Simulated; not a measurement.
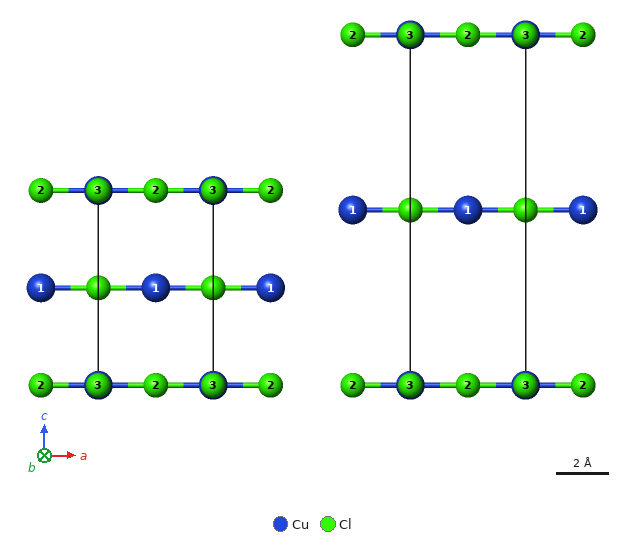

Two geometries of crystalline CuCl2 (set up in I4/mmm), drawn at one scale. One is the start of a relaxation, the other its converged end. The picture is a ball-and-stick view of the conventional cell (2 times the calculation's cell), seen along the b axis. Lengths and directions refer to the drawn axes.

The calculation used Kohn-Sham DFT of a periodic cell, r2SCAN, built-in PAW. Settings: plane-wave cutoff 500 eV; k-point mesh 8 × 8 × 8; occupations fermi-dirac; smearing width 0.05 eV; no spin polarisation; cell and atoms relaxed; force threshold 0.01 eV/Å; at most 40 steps.

> Which one is relaxed?

The left one is the relaxed one. The run lets cell and atoms move. After 15 accepted moves (17 points after the start) the energy has fallen by 25.9 meV per atom. All forces vanish by symmetry, so only the cell relaxes. The pressure goes from −0.26 to −0.03 GPa. The line search rejected the trial step at point 14 of the run, counted from 0. The SCF was repeated once at an unchanged geometry on a basis and grid sized afresh for the cell, which shifted the energy by 0.7 meV per atom at most. No atom moves by more than 0.005 Å relative to the cell. The volume changes by −44.8 %, with a = b 4.510 → 4.495 Å (−0.3 %), c 13.720 → 7.625 Å (−44.4 %). Near-neighbour distances that change, for instance: Cu1–Cl2 2.255 → 2.248 Å. The space group stays I4/mmm (No. 139).

Limits of the set-up: an element that often carries a moment was run without spin polarisation; an odd number of electrons was run without spin polarisation, which fails if the electron would localise.

Time and hardware: a run of the r2SCAN cell relaxation behind this (3 atoms in its input) needed 1.8 min on 2 threads of AMD EPYC 7R43 (Zen 3), with a peak memory of 0.87 GiB. Launch command: `dft run input.yaml --threads 2 --pin off --max-ram 5632MiB --backend cpu --events-out ev --progress --plain --runs-dir out`. The host was shared, and the program was a development build.
